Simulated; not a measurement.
Start from this file.

```cif
data_structure
_symmetry_space_group_name_H-M 'P 1'
_symmetry_Int_Tables_number 1
_cell_length_a 3.3430
_cell_length_b 3.3430
_cell_length_c 5.1517
_cell_angle_alpha 90.000
_cell_angle_beta 90.000
_cell_angle_gamma 120.000
_cell_volume 49.86
loop_
_atom_site_label
_atom_site_type_symbol
_atom_site_fract_x
_atom_site_fract_y
_atom_site_fract_z
_atom_site_occupancy
Hf1 Hf 0.00000 0.00000 0.00000 1
S1 S 0.66667 0.33333 0.70751 1
S2 S 0.33333 0.66667 0.29249 1
```

### What does this file describe?

Formula: HfS2. The lattice is primitive hexagonal and the space group P-3m1 (No. 164). The structure type is cadmium iodide (CdI₂, 1T) type. Content of the cell: 1 Hf, 2 S (Z = 1). The coordination shell of Hf holds six S in an octahedral arrangement at 2.45 Å. The S atoms are each bonded to three Hf in a trigonal pyramidal arrangement at 2.45 Å. Some metal-metal contacts may not be counted. The contacts within bonding distance build HfS2 layers parallel to (001).

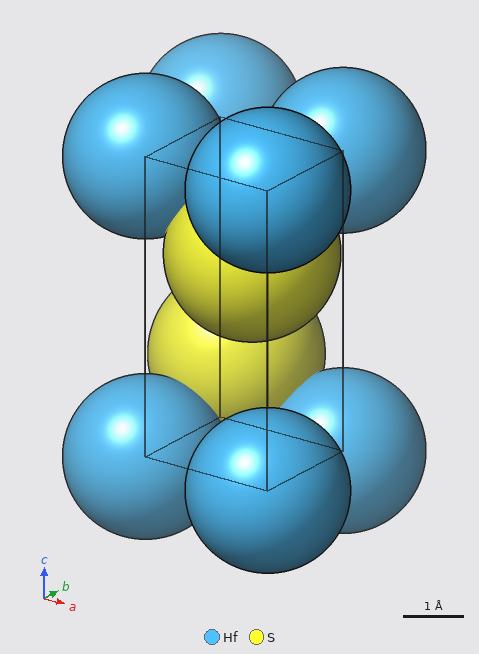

Drawn in the space-filling manner and seen slightly off an axis. The parallelepiped is the conventional unit cell.

Its origin is a structure listed in the Materials Project. The cell was then strained or its atoms displaced on purpose. It went into a calculation with the program.

Time and hardware: the PBEsol phonon run behind this took 79 s of wall time on one thread of Intel Xeon Platinum 8488C (Sapphire Rapids), with a peak memory of 1.4 GiB. Command: `dft run input.yaml --threads 1 --pin off --max-ram 3072MiB --backend cpu --events-out ev --progress --plain --runs-dir out`. The host was shared with other jobs. The program was a development build.
